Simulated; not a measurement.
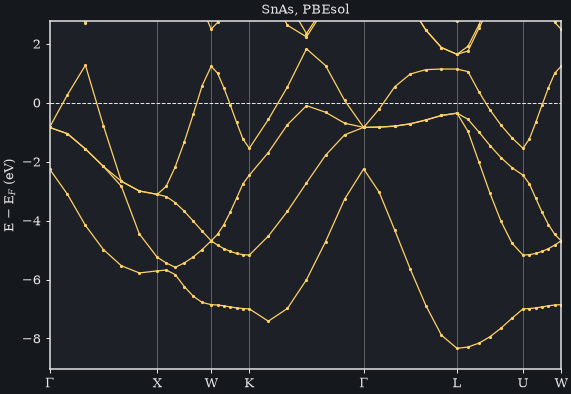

Band structure. Energies are counted from the Fermi level. The path runs straight from each named point to the next. The path has few k points, so lines between them are rough.

Q: Which Bravais lattice do the labels of the path belong to?

A: A face-centred cubic lattice: the path Γ–X–W–K–Γ–L–U–W runs through the special points of its Brillouin zone.

Input of the run:

```yaml
crystal:
  lattice:
    - [0.0, 2.8405, 2.8405]
    - [2.8405, 0.0, 2.8405]
    - [2.8405, 2.8405, 0.0]
  atoms:
    - { symbol: Sn, position: [0.0, 0.0, 0.0] }
    - { symbol: As, position: [0.5, 0.5, 0.5] }
kpoints:
  mp_grid: { grid: [6, 6, 6] }
  band_path:
    path:
      - [0.0, 0.0, 0.0]
      - [0.5, 0.0, 0.5]
      - [0.5, 0.25, 0.75]
      - [0.375, 0.375, 0.75]
      - [0.0, 0.0, 0.0]
      - [0.5, 0.5, 0.5]
      - [0.625, 0.25, 0.625]
      - [0.5, 0.25, 0.75]
    npoints: 6
scf:
  occupations: { method: fermi_dirac, width: 0.05 }
hamiltonian:
  xc: pbesol
  pseudopotentials: { kind: all_electron, lapw: { basis_error: 0.001 } }
output:
  forces: true
  stress: true
  eigenvalues: true
```

System: rocksalt SnAs, space group Fm-3m (No. 225), 2 atoms in the primitive cell.

Computed with an electronic-structure code: PBEsol, all-electron LAPW, no spin polarisation, no spin-orbit coupling, 6×6×6 k mesh, Fermi-Dirac smearing of 0.05 eV.

Q: Metal, semiconductor or insulator?

A: A metal: bands cross the Fermi level along this path.

Spin-orbit coupling is left out, which matters for Sn and As. The k mesh is thin for a metal, so its Fermi level is uncertain. Bands are joined in order of energy, so crossings between the computed points show as kinks or gaps.

Timing: the PBEsol band structure behind this (2 atoms in its input) needed 7.4 s of wall time on one thread of Arm Neoverse V2, with a peak memory of 0.25 GiB. Command: `dft run input.yaml --threads 1 --pin off --max-ram 3072MiB --backend cpu --events-out ev --progress --plain --runs-dir out`. The host was shared with other jobs. The program was a development build.
